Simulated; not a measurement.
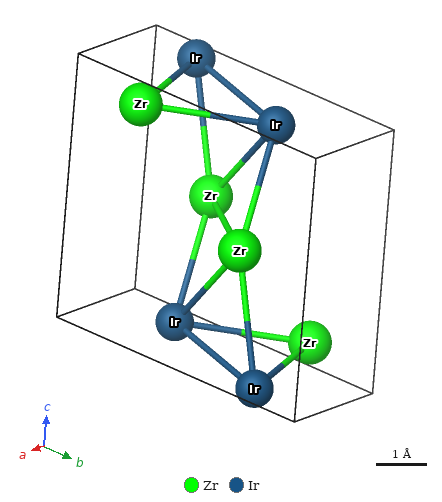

Ball-and-stick drawing of the structure, looking slightly off an axis. The edges of the simulation cell are marked.

```yaml
crystal:
  lattice:
    - [-3.23064, 3.23064, 2.82466]
    - [3.23064, -3.23064, 2.82466]
    - [3.23064, 3.23064, -2.82466]
  atoms:
    - { symbol: Zr, position: [0.66915, 0.16915, 0.83830] }
    - { symbol: Zr, position: [0.33085, 0.83085, 0.16170] }
    - { symbol: Zr, position: [0.83085, 0.66915, 0.50000] }
    - { symbol: Zr, position: [0.16915, 0.33085, 0.50000] }
    - { symbol: Ir, position: [0.75000, 0.75000, 0.00000] }
    - { symbol: Ir, position: [0.25000, 0.25000, 0.00000] }
```

Level of theory and settings: DFT PBEsol, scalar-relativistic, plane waves, PAW, a kinetic-energy cutoff of 420 eV, an 8×8×8 sampling of the Brillouin zone, Gaussian smearing of 0.1 eV, no spin polarisation.

> What net charge does each kind of atom have (Bader)?

Zr +1.01 e; Ir -2.02 e.

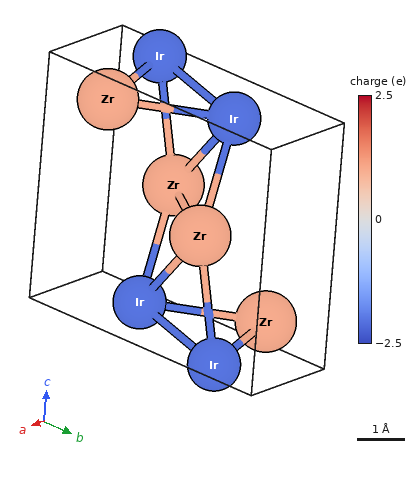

The atoms coloured by those charges.

The cell started as a structure listed in the Materials Project. Earlier steps of the study, as a rule a relaxation of our own, may have changed the cell and positions, so they can lie some per cent off the listed ones. It was run through an electronic-structure code as a DFT input.

A run of the PBEsol single point behind this (6 atoms in its input) took 69 s on 2 threads of Arm Neoverse V1, with a peak memory of 0.84 GiB. The command was `dft run input.yaml --threads 2 --pin off --max-ram 5120MiB --backend cpu --events-out ev --progress --plain --runs-dir out`. The host was shared, and the program was a development build.
